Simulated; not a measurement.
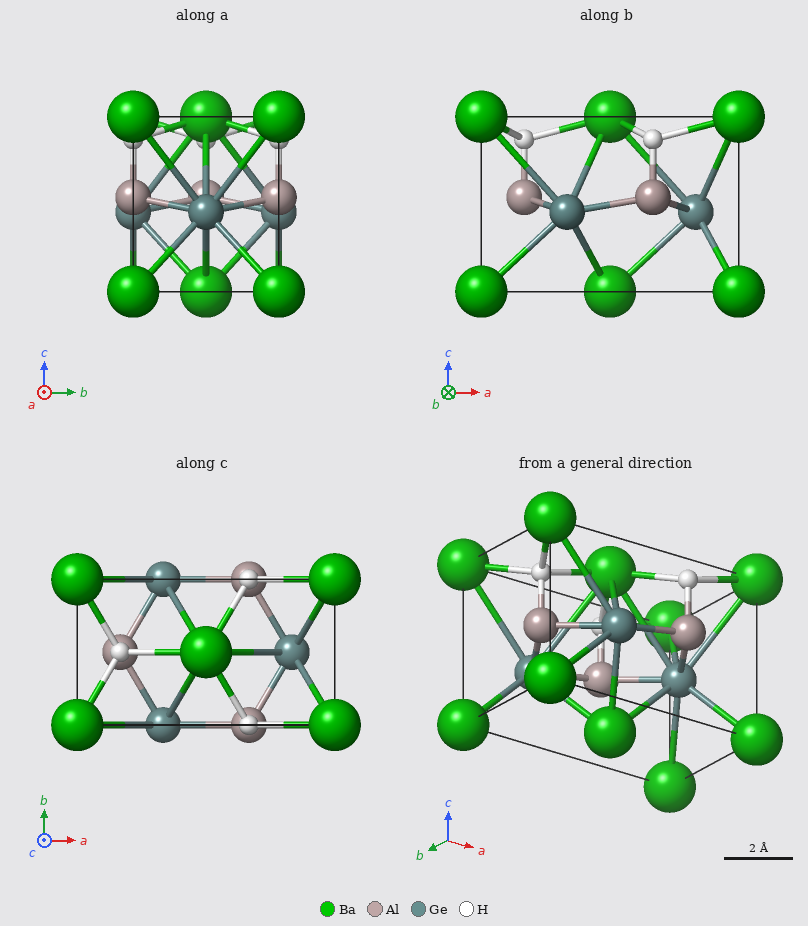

The image is a ball-and-stick drawing of a crystal, viewed along the a axis, along the b axis, along the c axis and from a general direction. Atoms at the boundary of the conventional unit cell (the box) are drawn once for each face, edge or corner they touch.

Unit-cell dimensions: a = 7.68 Å, b = 4.34 Å, c = 5.22 Å, α = 90.00°, β = 90.00°, γ = 90.00°.

Question: Formula?

Answer: BaAlGeH. The cell holds 2 Ba, 2 Al, 2 Ge, 2 H, counting shared atoms by their share.

Question: To which lattice type does it belong?

Answer: Base-centred monoclinic.

Question: Give the space group.

Answer: Cm (No. 8), with Ba on 2a, Al on 2a, Ge on 2a and H on 2a.

Question: How is H coordinated?

Answer: Three Ba and one Al in a distorted tetrahedral arrangement (about 2.6 Å to Ba, 1.7 Å to Al).

Question: Describe the bonded network.

Answer: With all bonds counted the structure is a three-dimensional framework. Leaving out the bonds to Ba, what remains is AlGeH layers parallel to (001).

The structure comes from a measured structure from the Crystallography Open Database. The cell was then strained or its atoms displaced on purpose. A calculation with the program used it as input.

Run time: the r2SCAN single point behind this (4 atoms in its input) needed 36 s of wall time on one thread of Arm Neoverse V1, with a peak memory of 0.53 GiB. The command was `dft run input.yaml --threads 1 --pin off --max-ram 2560MiB --backend cpu --events-out ev --progress --plain --runs-dir out`. The host was shared with other jobs. The program was a development build.
